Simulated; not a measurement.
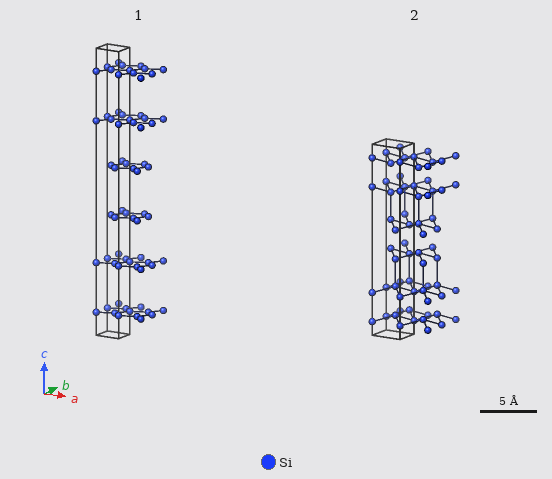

Two geometries of crystalline Si (a generated structure, set up in R-3m) (coarse preliminary run), drawn at one scale. One is the start of a relaxation, the other its converged end. The picture is a ball-and-stick view of the conventional cell (3 times the calculation's cell), repeated 2 × 2 × 1 with one cell outlined, seen slightly off an axis. Lengths and directions refer to the drawn axes.

Theory: DFT LDA, scalar-relativistic, plane waves, PAW. Set-up: plane-wave cutoff 420 eV; k-point mesh 6 × 6 × 6; occupations gaussian; smearing width 0.1 eV; no spin polarisation; cell and atoms relaxed; force threshold 0.05 eV/Å; at most 60 steps.

Question: Which geometry has the lower energy?

Answer: Structure 2 is the relaxed one. Case: C → Si on all its sites, cell and atoms relaxed. The largest moves relative to the cell, 0.52 Å, are those of Si atoms. Cell: a = b 3.102 → 3.863 Å (+24.5 %), c 26.297 → 17.501 Å (−33.4 %). Volume +3.2 %. Some distances before and after: Si–Si 4.881 → 2.980 Å, Si–Si 4.541 → 2.657 Å, Si–Si 4.224 → 2.495 Å, Si–Si 3.102 → 3.863 Å. New near contacts form, among them: Si–Si (4.22 → 2.50 Å). Among the angles between lasting bonds that change: Si–Si–Si 120.0° → 111.8°. The space group stays R-3m (No. 166). The energy falls by 4163 meV per atom in 16 accepted moves (20 points after the start). The largest force component goes from 0.031 to 0.03 eV/Å. The pressure goes from 118.16 to −0.07 GPa. The line search rejected the trial steps at points 17, 18 of the run, counted from 0. The SCF was repeated twice at an unchanged geometry on a basis and grid sized afresh for the cell, which shifted the energy by 13.3 meV per atom at most. Cost: 41 s on 1 thread of Intel(R) Xeon(R) Platinum 8488C (Sapphire Rapids), with other jobs on the host, peak memory 0.36 GiB.
